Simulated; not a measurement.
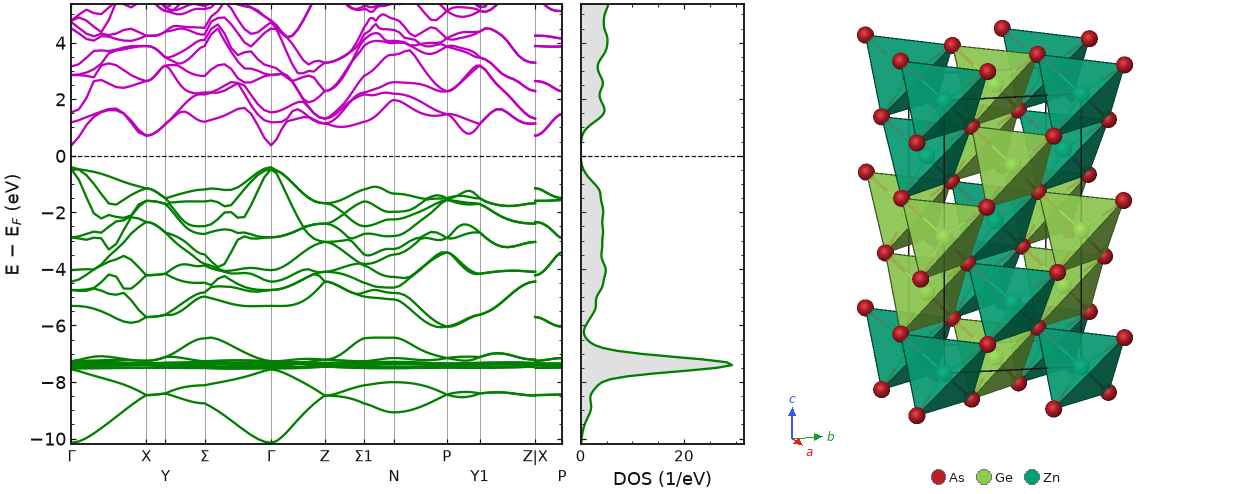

Band structure and density of states, beside the structure. Energies are counted from the Fermi level. The DOS curve is built from the levels of the k mesh with Gaussians 0.55 eV wide, which also blur the band edges; ripples of that width can come from the mesh.

The material is chalcopyrite-type ZnGeAs$_{2}$, space group I-42d, 8 atoms in the primitive cell; a = 5.670 Å, c = 11.150 Å (tetragonal axes).

r2SCAN, built-in PAW, no spin polarisation, no spin-orbit coupling, 7×7×7 k mesh, 500 eV cutoff, Fermi-Dirac smearing of 0.05 eV.

Read off the fundamental gap and say whether it is direct.

The material is gapped. The gap along this path is 0.77 eV and direct: both edges lie at Γ.

Where is the tallest peak of the filled states in the window?

Within the window shown, the tallest peak of the filled states lies 7.0 eV under the valence-band top, at about 29 states per eV and cell.

How many bands meet at the valence-band top?

The top valence level at Γ is a single band, not degenerate (spin aside). The next level lies only 0.07 eV lower.

Spin-orbit coupling is left out, which matters for As and Ge. The PAW data sets were made with another functional. LDA, GGA and most meta-GGA functionals understate gaps. In reduced coordinates of the cell that was run, X is (0.5, −0.5, 0), Y is (0.5, −0.5, 0.129), Σ is (0.315, −0.315, 0.315), Z is (0.5, 0.5, −0.5), Σ1 is (0.685, 0.315, −0.315), N is (0.5, 0, 0), P is (0.75, −0.25, −0.25) and Y1 is (0.871, 0.129, −0.5).

Time and hardware: the r2SCAN band structure behind this (8 atoms in its input) needed 91 s of wall time on 4 threads of Arm Neoverse V1. Command: `dft run input.yaml --threads 4 --pin off --max-ram 11264MiB --backend cpu --events-out ev --progress --plain --runs-dir out`. The host was shared with other jobs. The program was a development build.
